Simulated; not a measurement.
System: Mo, space group Im-3m (No. 229).

Starting cell:
```xyz
1
Lattice="-1.5807 1.5807 1.5807 1.5807 -1.5807 1.5807 1.5807 1.5807 -1.5807" Properties=species:S:1:pos:R:3 pbc="T T T"
Mo    0.0000    0.0000    0.0000
```

Computed with an electronic-structure code: mode Grüneisen parameters, minus d ln(frequency) over d ln(volume), from cells at 0.98 and 1.02 times the rest volume with shape and atoms relaxed, modes matched by rank; plane waves with PAW datasets, Γ-centred k mesh. Level: PBE, no spin polarisation.

wave cutoff 420 eV; k mesh 20×20×20; occupations Fermi–Dirac; smearing width 0.15 eV; phonon method linear response; q mesh 2×2×2.

What does the calculation give for the mode Grüneisen parameters against frequency?

They run from 0.93 to 2.73; none is negative, so every mode shown stiffens under compression.

```tsv
at	frequency (cm⁻¹)	γ
(0 0 -0.5)	145.6	2.45
(0 0 -0.5)	189.3	0.93
(0 0 -0.5)	256.5	2.37
(-0.5 -0.5 -0.5)	171.4	2.73
(-0.5 -0.5 -0.5)	171.4	2.73
(-0.5 -0.5 -0.5)	171.4	2.73
```

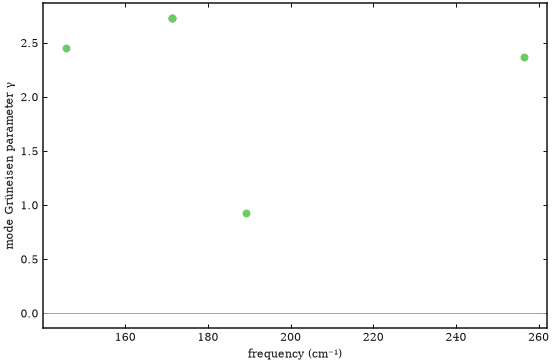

Limits of the calculation: levels loosely converged; metal sensitive to the k mesh.

Wall times: PBE single point (2 runs), 1.7 to 1.8 s each; PBE cell relaxation, 8.8 s; PBE phonon run (3 runs), 54 to 56 s each. They ran on one thread of Intel Xeon Platinum 8488C (Sapphire Rapids). Each time covers all that its run computed. The hosts were shared with other jobs. The program was a development build.
